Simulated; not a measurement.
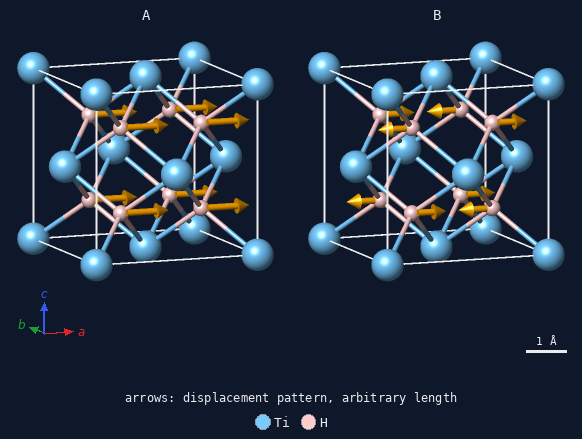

Modes of solid TiH2, space group Fm-3m (No. 225), at the zone centre (one member of each degenerate set). The orange arrows give the relative displacements of the atoms. Style: ball-and-stick. Shown: the conventional cell (4 times the calculation's cell), slightly off an axis. Lengths and directions refer to the drawn axes.

Level of theory: DFT PBE, scalar-relativistic, plane waves, PAW.

The frequencies depend somewhat on the k-mesh and the smearing.

Q: Give the symmetry species and the selection rules of each.

A: A is T₁u, infrared-active by symmetry (1101 cm⁻¹). B is T₂g, Raman-active by symmetry (1286 cm⁻¹). The crystal has a centre of inversion, so no mode is both. In a metal the free carriers screen the infrared response.

Cost: the PBE phonon run behind this took 2.1 min of wall time on one thread of Arm Neoverse V2, with a peak memory of 1.2 GiB. The host was shared with other jobs. The program was a development build.
